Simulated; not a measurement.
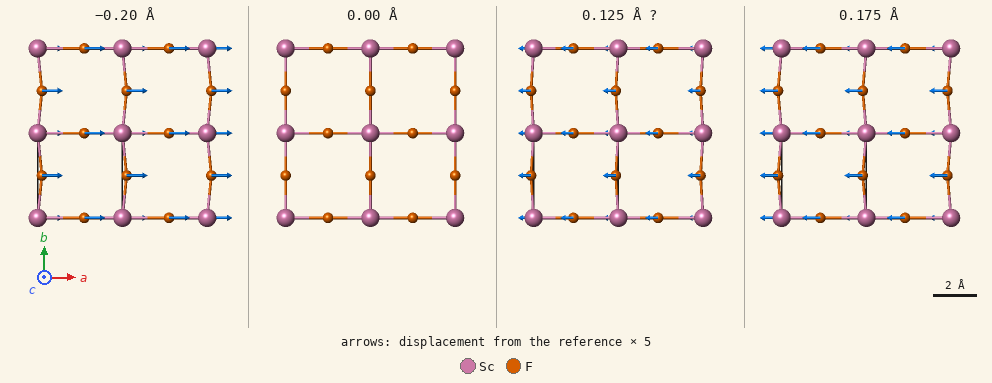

A scan of crystalline ScF3 (Pm-3m): the whole F sublattice is shifted rigidly, towards the nearest copy of atom 1 (Sc) at 2.006 Å, all else fixed. Style: ball-and-stick. Shown: the cell of the calculation, repeated 2 × 2 × 2 with one cell outlined, along the c axis. Blue arrows: displacements from the reference.

Theory: DFT LDA, scalar-relativistic, plane waves, PAW. Settings: plane-wave cutoff 420 eV; k-point mesh 6 × 6 × 6; occupations gaussian; smearing width 0.05 eV; no spin polarisation. Energies (free energies at the smearing named) are counted from the cell as listed in its source, which wasn't relaxed.

```json
{"displacement (Å)": "−0.200", "energy change (meV/cell)": "209.3"}
{"displacement (Å)": "−0.100", "energy change (meV/cell)": "44.7"}
{"displacement (Å)": "0.000", "energy change (meV/cell)": "0.0"}
{"displacement (Å)": "0.025", "energy change (meV/cell)": "2.6"}
{"displacement (Å)": "0.050", "energy change (meV/cell)": "10.7"}
{"displacement (Å)": "0.075", "energy change (meV/cell)": "24.5"}
{"displacement (Å)": "0.125", "energy change (meV/cell)": "?"}
{"displacement (Å)": "0.150", "energy change (meV/cell)": "107.7"}
{"displacement (Å)": "0.175", "energy change (meV/cell)": "152.9"}
```

One row is withheld. What is its energy?

A straight line between the two neighbours gives 80.0 meV/cell. A cubic through the four nearest rows (0.050, 0.075, 0.150, 0.175) gives, with Lagrange weights, (−0.2000)(10.7) + (0.5000)(24.5) + (1.0000)(107.7) + (−0.3000)(152.9) = 71.9 meV/cell. The calculation gives 72.1 meV/cell, so the cubic is 0.2 meV/cell too low and the straight line 7.9 meV/cell too high, as the curve bends upwards here.

The whole profile:

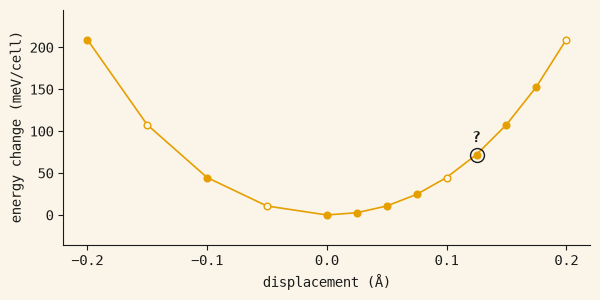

Timing: 9 of the runs behind this (LDA single point; inputs of 4 atoms) took 1.6 to 8.8 s of wall time each (median 5.3 s), on one thread of Arm Neoverse V1 or Arm Neoverse V2. Launch command: `dft run input.yaml --threads 1 --pin off --max-ram 2560MiB --backend cpu --events-out ev --progress --plain --runs-dir out`. The hosts were shared with other jobs. The program was a development build.
